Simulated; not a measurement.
Take the following structure.

```yaml
crystal:
  lattice:
    - [3.37427, 0.00000, 0.00000]
    - [-1.68714, 2.92221, 0.00000]
    - [0.00000, 0.00000, 11.71741]
  atoms:
    - { symbol: Hf, position: [0.66667, 0.33333, 0.89981] }
    - { symbol: Hf, position: [0.33333, 0.66667, 0.39981] }
    - { symbol: Hf, position: [0.66667, 0.33333, 0.60019] }
    - { symbol: Hf, position: [0.33333, 0.66667, 0.10019] }
    - { symbol: S, position: [0.00000, 0.00000, 0.75000] }
    - { symbol: S, position: [0.00000, 0.00000, 0.25000] }
```

Give a crystallographic description of this input.

Answer. The structure is one of Hf2S. Space group: P6_3/mmc (No. 194). Lattice: primitive hexagonal. Counting shared atoms by their share gives 4 Hf, 2 S, or 6 atoms. Each Hf has three Hf and three S (3.05 Å to Hf, 2.62 Å to S). The S atoms are each bonded to six Hf in a trigonal prismatic arrangement at 2.62 Å. Some metal-metal contacts may not be counted. The bonds build a three-dimensional framework.

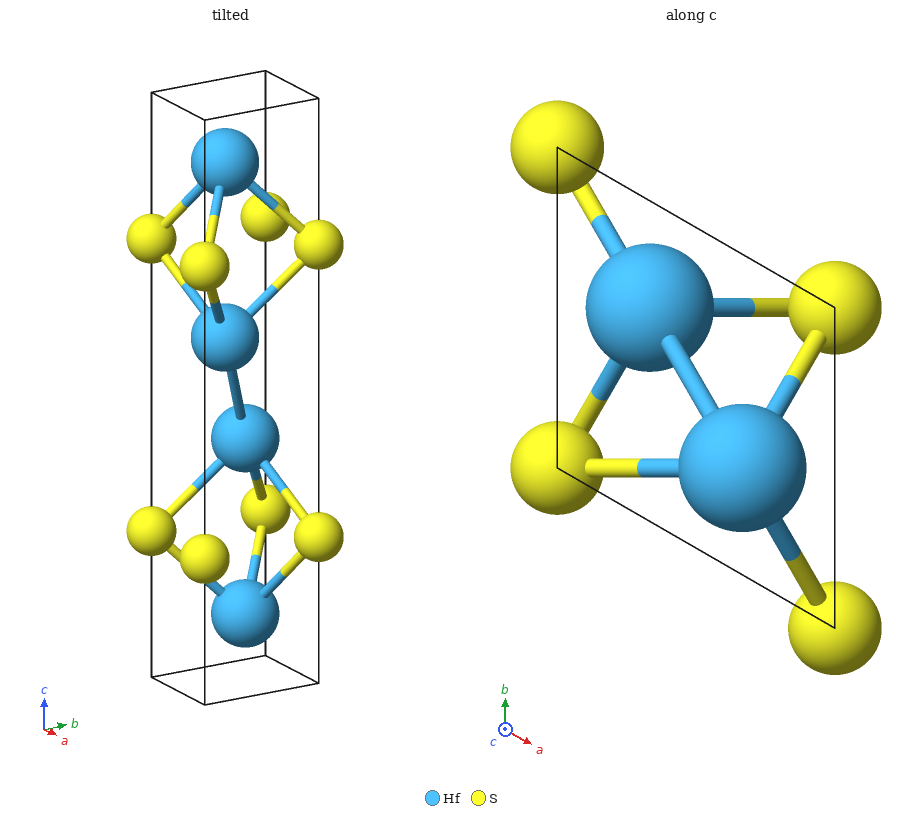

Structure drawing (ball-and-stick), viewed slightly off an axis and along the c axis. The lines enclose the conventional unit cell; boundary atoms appear with their images. Colours: hafnium blue, sulfur yellow.

Provenance: a structure listed in the Materials Project. Earlier steps of the study may have refined or changed the cell and positions. It was run through an electronic-structure code as a DFT input.

Timing: the PBE single point behind this (6 atoms in its input) took 5.9 s of wall time on one thread of Arm Neoverse V2. The command was `dft run input.yaml --threads 1 --pin off --max-ram 2048MiB --backend cpu --events-out ev --progress --plain --runs-dir out`. The host was shared, so the time is rough. The program was a development build.
